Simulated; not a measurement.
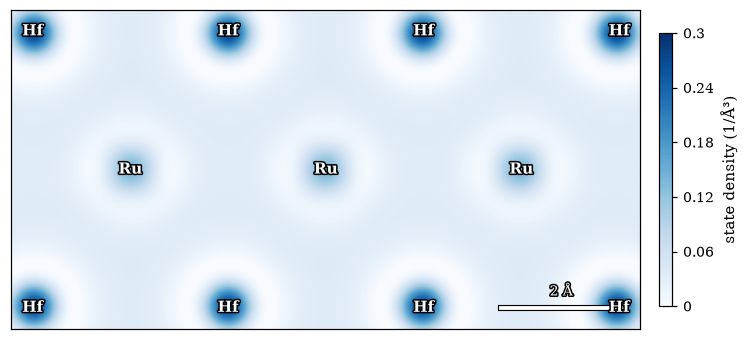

Figure. HfRu. Density of the Kohn–Sham states from −7.9 to −5.2 eV about the Fermi level (the lower third of the occupied valence band), scaled to one electron a cell: a map on the (101) plane of the conventional cell.

Space group Pm-3m; the calculation finds a residual pressure of about 3 GPa at this fixed cell.

Level of theory: DFT PBE, scalar-relativistic, plane waves, PAW.

The plotted fields are those of the smooth pseudo-waves, so they aren't physical inside the PAW spheres.

```xyz
2
Lattice="3.2330 0.0000 0.0000 0.0000 3.2330 0.0000 0.0000 0.0000 3.2330" Properties=species:S:1:pos:R:3 pbc="T T T"
Hf    0.0000    0.0000    0.0000
Ru    1.6165    1.6165    1.6165
```

Question: Which atoms and orbitals make up these states?

Answer: Löwdin projections on the PAW files' atomic orbitals give Hf 6s (45 %) and Ru 5s (40 %). In space (atomic cells sized by Bader volumes) the density divides as Ru about 65 % and Hf about 35 %.

Timing: of two timed runs behind this (inputs of 2 atoms), the shorter took 1.8 s of wall time and the longer 5.8 s, on 2 threads of Arm Neoverse V2. The hosts were shared, and the program was a development build.
